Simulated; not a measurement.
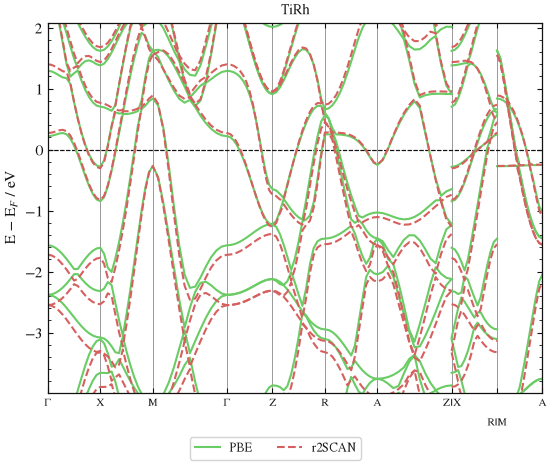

Band structures of TiRh, space group P4/mmm (No. 123), 2 atoms in the cell, by two methods on the same cell. Each is counted from its own Fermi level.

> What changes from one method to the other?

Both give a metal. The 6 bands that come within 1 eV of the Fermi level differ by 0.09 eV on average and by 0.22 eV at most (between A and Z).

Settings. PBE: DFT PBE, scalar-relativistic, plane waves, PAW, no spin polarisation, 18×18×16 k mesh, 420 eV cutoff, Gaussian smearing of 0.1 eV. r2SCAN: DFT r2SCAN, scalar-relativistic, plane waves, PAW, no spin polarisation, 18×18×16 k mesh, 500 eV cutoff, Gaussian smearing of 0.1 eV.

Wall-clock times with 2 atoms in the input: PBE single point, 43 s; r2SCAN single point, 91 s. They ran on one thread of Arm Neoverse V1. This isn't a like-for-like benchmark. The hosts were shared, and the program was a development build.
